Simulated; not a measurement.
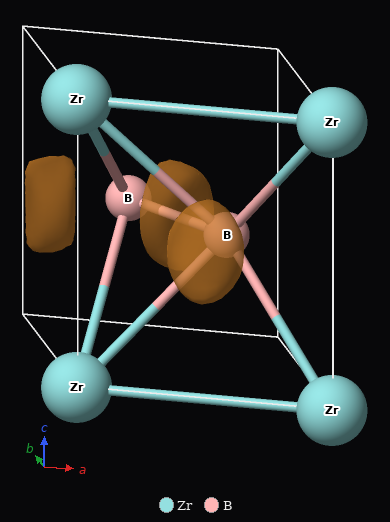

ZrB2. Isosurface of the ELF at 0.75 (orange), seen slightly off an axis. Core shells and regions of very low density are left out. Sticks mark near contacts.

Space group P1; changed on purpose from its base cell (atoms moved at random by about 0.05 A); not relaxed (largest force 1.2 eV/Å); computed pressure about −3 GPa in this cell.

Theory: Kohn-Sham DFT of a periodic cell, PBEsol, built-in PAW.

In a PAW calculation such maps are meaningful between the atoms, not at the nuclei.

What do the ELF domains correspond to?

The surface consists of three regions between bonded B–B atoms, counted in one cell of 3 atoms. Any copies at cell faces, edges or corners count once.

Values along some short contacts:
B–B (1.78 Å): the ELF peaks at about 0.85 between the atoms. Zr–B (2.44 Å): the ELF peaks at about 0.60 in the valence shell of B, 0.8 Å from its nucleus, and is about 0.20 at the midpoint.

Run time: a run of the PBEsol single point behind this (3 atoms in its input) needed 17 s of wall time on one thread of Intel Xeon at 2.3 GHz, with a peak memory of 0.52 GiB. The host was shared, and the program was a development build.
